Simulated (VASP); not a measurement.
Run report: EuGe$_{3}$Ir, efg calculation (part 2 of 3)

Continued. System: EuGe$_{3}$Ir (I4mm, 5 atoms in the cell). Method: Kohn-Sham DFT of a periodic cell, r2SCAN, VASP PAW PBE potentials, recommended, spin-polarised (VASP 6.6.1); cutoff 520 eV, 10×10×10 k-mesh, fermi-dirac of 0.05 eV, collinear spins. The structure derives from a Materials Project entry.

Geometry of the input (Å; fractional positions):
```
-2.2362  2.2362  5.0674
2.2362  -2.2362  5.0674
2.2362  2.2362  -5.0674
Eu 0.0004  0.0004  -0.0000
Ge 0.2451  0.7451  0.5000
Ge 0.7451  0.2451  0.5000
Ge 0.5844  0.5844  0.0000
Ir 0.3477  0.3477  -0.0000
```

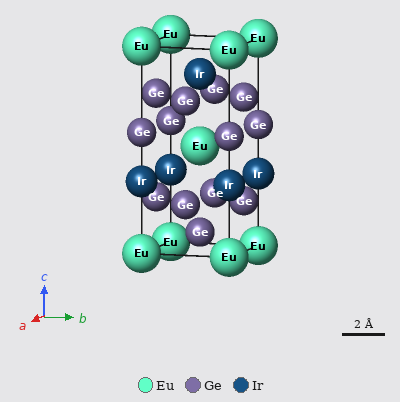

**Figure 1.** The input geometry (spheres-only view of the cell 2 times as large as that of the calculation, set on its symmetry axes, seen slightly off an axis).

Parts of OUTCAR, continued
```
 k-point     3 :       0.2000    0.0000   -0.0000
  band No.  band energies     occupation
      1     -36.8979      1.00000
      2     -19.4306      1.00000
      3     -19.4081      1.00000
      4     -19.3982      1.00000
      5     -19.3921      1.00000
      6     -19.3904      1.00000
      7     -19.3227      1.00000
      8     -19.2995      1.00000
      9     -19.2908      1.00000
     10     -19.2872      1.00000
     11     -19.2850      1.00000
     12     -19.2576      1.00000
     13     -19.2283      1.00000
     14     -19.2158      1.00000
     15     -19.2006      1.00000
     16     -19.1976      1.00000
     17     -15.0793      1.00000
     18     -15.0140      1.00000
     19     -14.9812      1.00000
     20      -6.2459      1.00000
     21      -2.3768      1.00000
     22      -1.6504      1.00000
     23       0.9013      1.00000
     24       1.1484      1.00000
     25       1.8757      1.00000
     26       2.9219      1.00000
     27       3.2810      1.00000
     28       3.7419      1.00000
     29       4.3275      1.00000
     30       4.5937      1.00000
     31       5.1757      1.00000
     32       5.2726      0.99999
     33       5.3699      0.99990
     34       5.4002      0.99981
     35       5.5234      0.99777
     36       5.5675      0.99463
     37       5.6075      0.98814
     38       5.7706      0.76123
     39       6.1428      0.00186
     40       7.8227      0.00000
     41       8.4358      0.00000
     42       9.3497      0.00000
     43       9.6232      0.00000
     44      10.4562      0.00000

 k-point     4 :       0.3000    0.0000   -0.0000
  band No.  band energies     occupation
      1     -36.8973      1.00000
      2     -19.4267      1.00000
      3     -19.4025      1.00000
      4     -19.3979      1.00000
      5     -19.3908      1.00000
      6     -19.3891      1.00000
      7     -19.3343      1.00000
      8     -19.2967      1.00000
      9     -19.2911      1.00000
     10     -19.2898      1.00000
     11     -19.2846      1.00000
     12     -19.2550      1.00000
     13     -19.2305      1.00000
     14     -19.2172      1.00000
     15     -19.2032      1.00000
     16     -19.1969      1.00000
     17     -15.0789      1.00000
     18     -15.0394      1.00000
     19     -14.9781      1.00000
     20      -5.8204      1.00000
     21      -3.0500      1.00000
     22      -1.5756      1.00000
     23       1.0577      1.00000
     24       1.3347      1.00000
     25       1.7439      1.00000
     26       2.6579      1.00000
     27       3.2408      1.00000
     28       3.5681      1.00000
     29       4.3971      1.00000
     30       4.4301      1.00000
     31       5.2095      1.00000
     32       5.3050      0.99997
     33       5.3675      0.99990
     34       5.4170      0.99973
     35       5.5109      0.99826
     36       5.5541      0.99589
     37       5.5986      0.99005
     38       5.7791      0.72907
     39       6.2752      0.00013
     40       8.2125      0.00000
     41       8.7378      0.00000
     42       9.0726      0.00000
     43       9.1094      0.00000
     44      10.2206      0.00000

 k-point     5 :       0.4000    0.0000   -0.0000
  band No.  band energies     occupation
      1     -36.8968      1.00000
      2     -19.4217      1.00000
      3     -19.4077      1.00000
      4     -19.3932      1.00000
      5     -19.3882      1.00000
      6     -19.3810      1.00000
      7     -19.3490      1.00000
      8     -19.2946      1.00000
      9     -19.2939      1.00000
     10     -19.2920      1.00000
     11     -19.2807      1.00000
     12     -19.2533      1.00000
     13     -19.2323      1.00000
     14     -19.2181      1.00000
     15     -19.2061      1.00000
     16     -19.1963      1.00000
     17     -15.0798      1.00000
     18     -15.0583      1.00000
     19     -14.9756      1.00000
     20      -5.2938      1.00000
     21      -3.7408      1.00000
     22      -1.4919      1.00000
     23       1.0955      1.00000
     24       1.5839      1.00000
     25       1.7637      1.00000
     26       2.3470      1.00000
     27       3.0216      1.00000
     28       3.2739      1.00000
     29       4.2065      1.00000
     30       4.7845      1.00000
     31       5.1931      1.00000
     32       5.3229      0.99996
     33       5.3729      0.99989
     34       5.4242      0.99969
     35       5.5155      0.99809
     36       5.5169      0.99804
     37       5.5922      0.99124
     38       5.9663      0.05991
     39       6.5943      0.00000
     40       8.1072      0.00000
     41       8.4991      0.00000
     42       8.6784      0.00000
     43       9.5084      0.00000
     44      10.0122      0.00000

 [... the levels of 18 k-points are left out ...]

 k-point    24 :       0.4000    0.3000   -0.0000
  band No.  band energies     occupation
      1     -36.8958      1.00000
      2     -19.4218      1.00000
      3     -19.4132      1.00000
      4     -19.3913      1.00000
      5     -19.3858      1.00000
      6     -19.3758      1.00000
      7     -19.3573      1.00000
      8     -19.3114      1.00000
      9     -19.2827      1.00000
     10     -19.2819      1.00000
     11     -19.2773      1.00000
     12     -19.2540      1.00000
     13     -19.2299      1.00000
     14     -19.2218      1.00000
     15     -19.2048      1.00000
     16     -19.2014      1.00000
     17     -15.0721      1.00000
     18     -15.0486      1.00000
     19     -15.0256      1.00000
     20      -4.5657      1.00000
     21      -3.3551      1.00000
     22      -2.5117      1.00000
     23       0.4769      1.00000
     24       1.2541      1.00000
     25       1.8512      1.00000
     26       2.1591      1.00000
     27       2.9701      1.00000
     28       3.2693      1.00000
     29       3.9039      1.00000
     30       4.4066      1.00000
     31       5.0880      1.00000
     32       5.3571      0.99992
     33       5.3665      0.99990
     34       5.4705      0.99923
     35       5.4982      0.99865
     36       5.5092      0.99832
     37       5.5241      0.99774
     38       5.7375      0.86073
     39       7.7883      0.00000
     40       8.2598      0.00000
     41       9.1805      0.00000
     42       9.4282      0.00000
     43      10.0788      0.00000
     44      10.6201      0.00000

 [... further k-points ...]

 spin component 2

 k-point     1 :       0.0000    0.0000    0.0000
  band No.  band energies     occupation
      1     -33.2791      1.00000
      2     -19.4366      1.00000
      3     -19.4204      1.00000
      4     -19.3973      1.00000
      5     -19.3970      1.00000
      6     -19.3970      1.00000
      7     -19.3152      1.00000
      8     -19.3072      1.00000
      9     -19.2995      1.00000
     10     -19.2847      1.00000
     11     -19.2847      1.00000
     12     -19.2630      1.00000
     13     -19.2297      1.00000
     14     -19.2149      1.00000
     15     -19.2007      1.00000
     16     -19.2007      1.00000
     17     -12.5976      1.00000
     18     -12.4652      1.00000
     19     -12.4652      1.00000
     20      -6.5997      1.00000
     21      -1.7127      1.00000
     22      -1.6803      1.00000
     23       1.0117      1.00000
     24       1.0117      1.00000
     25       1.7892      1.00000
     26       3.1622      1.00000
     27       3.2042      1.00000
     28       3.3579      1.00000
     29       4.7289      1.00000
     30       4.7289      1.00000
     31       6.2097      0.00049
     32       6.2098      0.00049
     33       7.6142      0.00000
     34       8.0808      0.00000
     35      10.3811      0.00000
     36      10.5117      0.00000
     37      10.5118      0.00000
     38      11.0680      0.00000
     39      11.6971      0.00000
     40      11.7545      0.00000
     41      11.7587      0.00000
     42      11.7984      0.00000
     43      11.8016      0.00000
     44      11.8199      0.00000

 k-point     2 :       0.1000    0.0000   -0.0000
  band No.  band energies     occupation
      1     -33.2788      1.00000
      2     -19.4359      1.00000
      3     -19.4180      1.00000
      4     -19.3987      1.00000
      5     -19.3970      1.00000
      6     -19.3961      1.00000
      7     -19.3178      1.00000
      8     -19.3062      1.00000
      9     -19.2984      1.00000
     10     -19.2863      1.00000
     11     -19.2857      1.00000
     12     -19.2618      1.00000
     13     -19.2303      1.00000
     14     -19.2155      1.00000
     15     -19.2012      1.00000
     16     -19.2005      1.00000
     17     -12.5976      1.00000
     18     -12.4791      1.00000
     19     -12.4638      1.00000
     20      -6.5014      1.00000
     21      -1.8809      1.00000
     22      -1.6884      1.00000
     23       0.9141      1.00000
     24       1.0479      1.00000
     25       1.9136      1.00000
     26       3.0958      1.00000
     27       3.3316      1.00000
     28       3.3983      1.00000
     29       4.7535      1.00000
     30       4.7563      1.00000
     31       5.7714      0.75845
     32       6.1125      0.00341
     33       7.7926      0.00000
     34       8.3620      0.00000
     35      10.0934      0.00000
     36      10.3289      0.00000
     37      10.6403      0.00000
     38      11.2069      0.00000
     39      11.6601      0.00000
     40      11.7185      0.00000
     41      11.7273      0.00000
     42      11.7739      0.00000
     43      11.8138      0.00000
     44      11.9718      0.00000

 k-point     3 :       0.2000    0.0000   -0.0000
  band No.  band energies     occupation
      1     -33.2780      1.00000
      2     -19.4337      1.00000
      3     -19.4110      1.00000
      4     -19.4015      1.00000
      5     -19.3966      1.00000
      6     -19.3949      1.00000
      7     -19.3253      1.00000
      8     -19.3037      1.00000
      9     -19.2954      1.00000
     10     -19.2898      1.00000
     11     -19.2882      1.00000
     12     -19.2593      1.00000
     13     -19.2319      1.00000
     14     -19.2170      1.00000
     15     -19.2029      1.00000
     16     -19.1999      1.00000
     17     -12.5977      1.00000
     18     -12.5144      1.00000
     19     -12.4603      1.00000
     20      -6.2183      1.00000
     21      -2.3885      1.00000
     22      -1.6417      1.00000
     23       0.9173      1.00000
     24       1.1580      1.00000
     25       1.9471      1.00000
     26       2.9172      1.00000
     27       3.3034      1.00000
     28       3.8215      1.00000
     29       4.4848      1.00000
     30       4.7253      1.00000
     31       5.4556      0.99942
     32       6.0294      0.01771
     33       8.1473      0.00000
     34       8.7589      0.00000
     35       9.5054      0.00000
     36       9.9282      0.00000
     37      11.1714      0.00000
     38      11.1818      0.00000
     39      11.5477      0.00000
     40      11.6845      0.00000
     41      11.7516      0.00000
     42      11.7888      0.00000
     43      11.8274      0.00000
     44      11.9310      0.00000

 k-point     4 :       0.3000    0.0000   -0.0000
  band No.  band energies     occupation
      1     -33.2771      1.00000
      2     -19.4299      1.00000
      3     -19.4057      1.00000
      4     -19.4012      1.00000
      5     -19.3949      1.00000
      6     -19.3938      1.00000
      7     -19.3370      1.00000
      8     -19.3009      1.00000
      9     -19.2935      1.00000
     10     -19.2931      1.00000
     11     -19.2890      1.00000
     12     -19.2567      1.00000
     13     -19.2340      1.00000
     14     -19.2184      1.00000
     15     -19.2056      1.00000
     16     -19.1993      1.00000
     17     -12.5995      1.00000
     18     -12.5546      1.00000
     19     -12.4559      1.00000
     20      -5.7832      1.00000
     21      -3.0526      1.00000
     22      -1.5630      1.00000
     23       1.0885      1.00000
     24       1.3433      1.00000
     25       1.8071      1.00000
     26       2.6584      1.00000
     27       3.2547      1.00000
     28       3.6716      1.00000
     29       4.5290      1.00000
     30       4.5628      1.00000
     31       5.5152      0.99811
     32       6.1986      0.00061
     33       8.4864      0.00000
     34       9.0335      0.00000
     35       9.3236      0.00000
     36       9.4847      0.00000
     37      10.5031      0.00000
     38      11.4567      0.00000
     39      11.5068      0.00000
     40      11.7004      0.00000
     41      11.7930      0.00000
     42      11.8365      0.00000
     43      11.8449      0.00000
     44      11.9287      0.00000

 k-point     5 :       0.4000    0.0000   -0.0000
  band No.  band energies     occupation
      1     -33.2764      1.00000
      2     -19.4249      1.00000
      3     -19.4109      1.00000
      4     -19.3977      1.00000
      5     -19.3929      1.00000
      6     -19.3838      1.00000
      7     -19.3517      1.00000
      8     -19.2988      1.00000
      9     -19.2961      1.00000
     10     -19.2952      1.00000
     11     -19.2852      1.00000
     12     -19.2550      1.00000
     13     -19.2358      1.00000
     14     -19.2193      1.00000
     15     -19.2084      1.00000
     16     -19.1987      1.00000
     17     -12.6087      1.00000
     18     -12.5782      1.00000
     19     -12.4524      1.00000
     20      -5.2534      1.00000
     21      -3.7303      1.00000
     22      -1.4776      1.00000
     23       1.1765      1.00000
     24       1.5913      1.00000
     25       1.7920      1.00000
     26       2.3527      1.00000
     27       3.0275      1.00000
     28       3.3368      1.00000
     29       4.3244      1.00000
     30       4.9893      1.00000
     31       5.6543      0.97030
     32       6.4792      0.00000
     33       8.2424      0.00000
     34       8.7347      0.00000
     35       9.1252      0.00000
     36       9.9415      0.00000
     37      10.5853      0.00000
     38      11.3583      0.00000
     39      11.5140      0.00000
     40      11.6535      0.00000
     41      11.7669      0.00000
     42      11.8242      0.00000
     43      11.8615      0.00000
     44      11.9673      0.00000

 [... the levels of 18 k-points are left out ...]

 k-point    24 :       0.4000    0.3000   -0.0000
  band No.  band energies     occupation
      1     -33.2747      1.00000
      2     -19.4252      1.00000
      3     -19.4166      1.00000
      4     -19.3961      1.00000
      5     -19.3901      1.00000
      6     -19.3785      1.00000
      7     -19.3600      1.00000
      8     -19.3136      1.00000
      9     -19.2870      1.00000
     10     -19.2851      1.00000
     11     -19.2817      1.00000
     12     -19.2557      1.00000
     13     -19.2334      1.00000
     14     -19.2229      1.00000
     15     -19.2071      1.00000
     16     -19.2037      1.00000
     17     -12.5891      1.00000
     18     -12.5655      1.00000
     19     -12.5296      1.00000
     20      -4.5454      1.00000
     21      -3.3402      1.00000
     22      -2.5087      1.00000
     23       0.5164      1.00000
     24       1.3010      1.00000
     25       1.9048      1.00000
     26       2.2131      1.00000
     27       3.0071      1.00000
     28       3.3132      1.00000
     29       3.9460      1.00000
     30       4.5337      1.00000
     31       5.3543      0.99992
     32       7.9864      0.00000
     33       8.3529      0.00000
     34       9.4726      0.00000
     35       9.6231      0.00000
     36      10.7039      0.00000
     37      11.1820      0.00000
     38      11.3225      0.00000
     39      11.5752      0.00000
     40      11.6598      0.00000
     41      11.7845      0.00000
     42      11.8555      0.00000
     43      11.8828      0.00000
     44      12.0401      0.00000

 [... further k-points ...]

------------------------ aborting loop because EDIFF is reached ----------------------------------------

  FORCE on cell =-STRESS in cart. coord.  units (eV):
  Direction    XX          YY          ZZ          XY          YZ          ZX
  --------------------------------------------------------------------------------------
  -------------------------------------------------------------------------------------
  Total       -1.7239901     -1.7239901     -1.7867954      0.0000000     -0.0000000      0.0000000
  in kB      -27.2520436    -27.2520436    -28.2448405      0.0000000     -0.0000000      0.0000000
  external PRESSURE =     -27.5829759 kB  Pullay stress =       0.0000000 kB

 VOLUME and BASIS-vectors are now :
 -----------------------------------------------------------------------------
  energy-cutoff  :      520.00
  volume of cell :      101.36
      direct lattice vectors                 reciprocal lattice vectors
    -2.236154000  2.236154000  5.067373000     0.000000000  0.223598196  0.098670455
     2.236154000 -2.236154000  5.067373000     0.223598196  0.000000000  0.098670455
     2.236154000  2.236154000 -5.067373000     0.223598196  0.223598196  0.000000000

 POSITION                                       TOTAL-FORCE (eV/Angst)
 -----------------------------------------------------------------------------------
      0.00000      0.00000      0.00356        -0.000000     -0.000000      0.137398
      2.23615      0.00000      2.48378         0.000000      0.000000     -0.103867
      0.00000      2.23615      2.48378         0.000000      0.000000     -0.103867
      0.00000      0.00000      5.92255        -0.000000     -0.000000      0.050450
      0.00000      0.00000      3.52401        -0.000000     -0.000000      0.019887
 -----------------------------------------------------------------------------------
    total drift:                               -0.000025     -0.000025      0.003175

  FREE ENERGIE OF THE ION-ELECTRON SYSTEM (eV)
  ---------------------------------------------------
  free  energy   TOTEN  =      -136.9420710618 eV

  energy  without entropy=     -136.9202566545  energy(sigma->0) =     -136.93116386

 Electric field gradients (V/A^2)
---------------------------------------------------------------------
 ion       V_xx      V_yy      V_zz      V_xy      V_xz      V_yz
---------------------------------------------------------------------
   1     -12.958   -12.958    25.917    -0.001    -0.001    -0.001
   2     -94.595   161.392   -66.797    -0.000     0.001     0.001
   3     161.392   -94.595   -66.797    -0.000     0.001     0.001
   4      53.081    53.081  -106.162    -0.001     0.001     0.001
   5      29.001    29.001   -58.003    -0.000    -0.000    -0.000
---------------------------------------------------------------------

 Electric field gradients after diagonalization (V/A^2)
 (convention: |V_zz| > |V_xx| > |V_yy|)
----------------------------------------------------------------------
 ion       V_xx      V_yy      V_zz     asymmetry (V_yy - V_xx)/ V_zz
----------------------------------------------------------------------
   1     -12.959   -12.958    25.917       0.000
   2     -94.595   -66.797   161.392       0.172
   3     -94.595   -66.797   161.392       0.172
   4      53.082    53.080  -106.162       0.000
   5      29.001    29.001   -58.003       0.000
----------------------------------------------------------------------

           NMR quadrupolar parameters

 Cq : quadrupolar parameter    Cq=e*Q*V_zz/h
 eta: asymmetry parameters     (V_yy - V_xx)/ V_zz
 Q  : nuclear electric quadrupole moment in mb (millibarn)
----------------------------------------------------------------------
 ion       Cq(MHz)       eta       Q (mb)
----------------------------------------------------------------------
   1       0.063       0.000       1.000
   2       0.390       0.172       1.000
   3       0.390       0.172       1.000
   4      -0.257       0.000       1.000
   5      -0.140       0.000       1.000
----------------------------------------------------------------------

 total charge

# of ion       s       p       d       f       tot
--------------------------------------------------
    1        2.032   5.782   0.330   6.609  14.753
    2        1.137   1.153  10.060   0.000  12.350
    3        1.137   1.153  10.060   0.000  12.350
    4        1.139   1.182  10.044   0.000  12.366
    5        0.682   0.657   7.189   0.000   8.528
--------------------------------------------------
tot          6.128   9.928  37.682   6.609  60.347

 magnetization (x)

# of ion       s       p       d       f       tot
--------------------------------------------------
    1       -0.025  -0.191   0.067   6.583   6.434
    2       -0.005  -0.012   0.001   0.000  -0.016
    3       -0.005  -0.012   0.001   0.000  -0.016
    4       -0.004  -0.010   0.001   0.000  -0.012
    5       -0.006  -0.003  -0.047   0.000  -0.056
--------------------------------------------------
tot         -0.045  -0.227   0.023   6.583   6.334
```

Time and hardware: the VASP run behind this (5 atoms in its input) took 2.2 h (wall time) on one MPI rank of Intel Xeon 6975P-C (Granite Rapids). Launch command: `mpirun -np 1 vasp_std > vasp.out`. The host was shared, so the time is rough.
